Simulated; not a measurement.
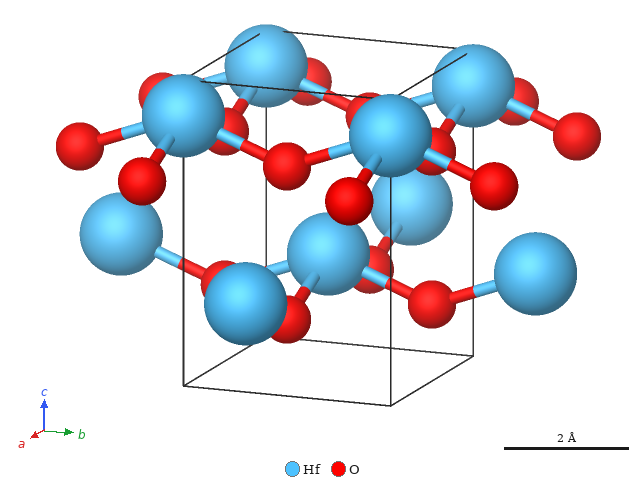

Ball-and-stick drawing of the structure, looking slightly off an axis. Thin lines show the conventional unit cell, with boundary atoms drawn in all their periodic places. Neighbours across the faces are drawn wherever a bond reaches them.

In words:

This is HfO2. The lattice is body-centred tetragonal and the space group I4mm (No. 107). In the cell are 2 Hf, 4 O, which makes 2 formula units. The bond counts per atom are Hf 4 and O 2. Some metal-metal contacts may not be counted.

Source of the structure: a structure as deposited in the Crystallography Open Database. The cell was then strained or its atoms displaced on purpose. It was the input of a calculation with the program.

At this level of theory the run's own cell isn't at rest (compressed, at 33 GPa and forces up to 6.0 eV/Å), so its distances can differ from those at equilibrium, the more so the softer the solid.

Cost: the PBE single point behind this (3 atoms in its input) needed 6.8 s (wall time) on one thread of Intel Xeon Platinum 8259CL (Skylake/Cascade Lake), with a peak memory of 0.41 GiB. The host was shared, and the program was a development build.
